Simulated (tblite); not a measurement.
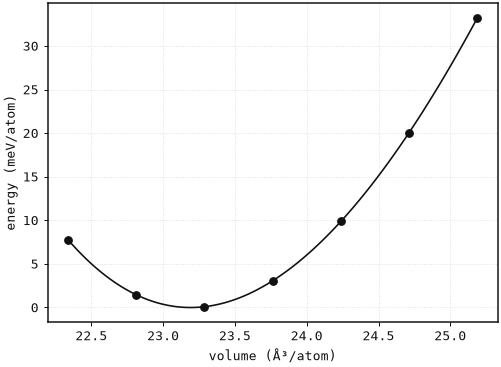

The picture above shows the energy against volume for ZrS₂, space group P-3m1 (No. 164).

Cell as given: a = 3.691 Å, b = 3.691 Å, c = 6.041 Å, α = 90.00°, β = 90.00°, γ = 120.00°; 3 atoms.

Calculation (tblite 0.8.0): tight-binding or semiempirical theory, no spin polarisation; energies at scaled volumes of the given cell, shape and fractions fixed, counted from the fit's minimum, third-order Birch-Murnaghan fit. Level: GFN1-xTB.

| setting | value |
| --- | --- |
| k mesh | 1×1×1 |
| occupations | Fermi–Dirac |
| smearing width | 0.05 eV |
| potentials | the method's own minimal valence basis |
| program settings | supercell 4,4,2 |

Give the values behind the plot as a table.

```tsv
volume (Å³/atom)	energy (meV/atom)
22.34	7.78
22.81	1.46
23.29	0.09
23.76	3.08
24.24	9.88
24.71	20.06
25.19	33.23
```

Limits of the calculation: gamma point supercell; the atomic fractions, and in a volume scan the shape, are frozen while scaling, which makes layered, chain and framework solids too stiff.

Timing: 8 timed runs behind this took 7.2 to 53 s of wall time each (median 7.7 s), on one thread of Arm Neoverse V2. The hosts were shared with other jobs.
